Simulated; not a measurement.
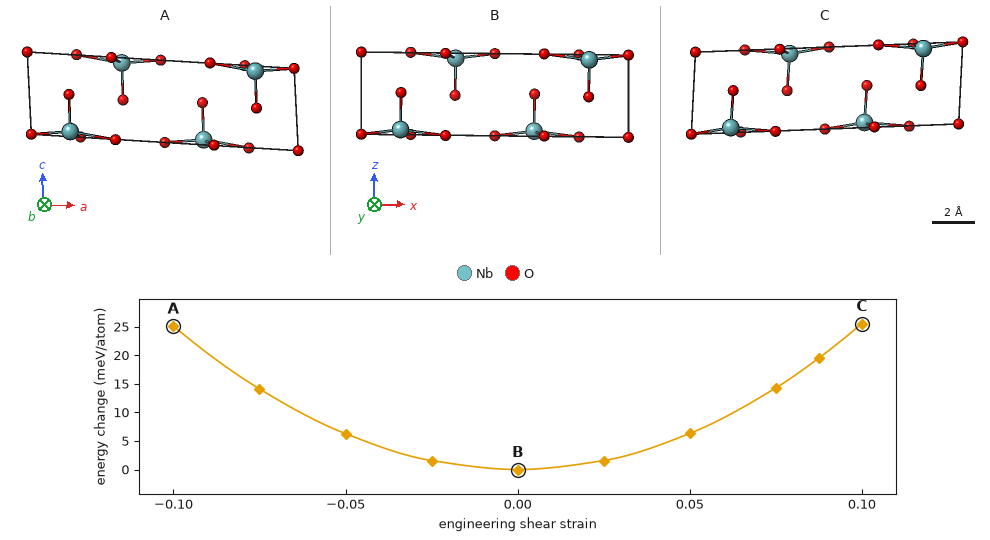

Energy scan for crystalline Nb2O5 (C2/m), in which the cell is strained in shear in the xz plane, with the atoms kept at their fractional coordinates. x, y and z are the Cartesian axes of the input. The lettered frames are marked on the plot. Style: ball-and-stick. Shown: the conventional cell (2 times the calculation's cell), repeated 1 × 2 × 1 with one cell outlined, along the b axis. Lengths and directions refer to the drawn axes.

All numbers below come from an electronic-structure code, DFT PBEsol, scalar-relativistic, plane waves, PAW. Settings: plane-wave cutoff 420 eV; k-point mesh 8 × 8 × 8; occupations gaussian; smearing width 0.05 eV; no spin polarisation. Energies (free energies at the smearing named) are counted from the relaxed crystal.

**Describe the profile.**

Of the computed points the lowest is at the strain 0.00, 0.0 meV/atom. The end points stand at 25.1 meV/atom (−0.10) and 25.6 meV/atom (0.10). The distortion keeps the space group C2/m. At the strain −0.10 the cell of the drawing goes a 12.868 → 12.882 Å, c 3.958 → 3.968 Å, β 90.7° → 96.4°.

The computed points:

```csv
engineering shear strain,energy change (meV/atom)
−0.1000,25.1
−0.0750,14.1
−0.0500,6.3
−0.0250,1.6
0.0000,0.0
0.0250,1.6
0.0500,6.3
0.0750,14.3
0.0875,19.5
0.1000,25.6
```

Run times: 10 of the runs behind this (PBEsol single point; inputs of 7 atoms) took 6.8 to 21 s of wall time each (median 7.1 s), on 2 threads of Intel Xeon 6975P-C (Granite Rapids) or Intel Xeon at 2.7 GHz. Launch command: `dft run input.yaml --threads 2 --pin off --max-ram 5120MiB --backend cpu --events-out ev --progress --plain --runs-dir out`. The hosts were shared, and the program was a development build.
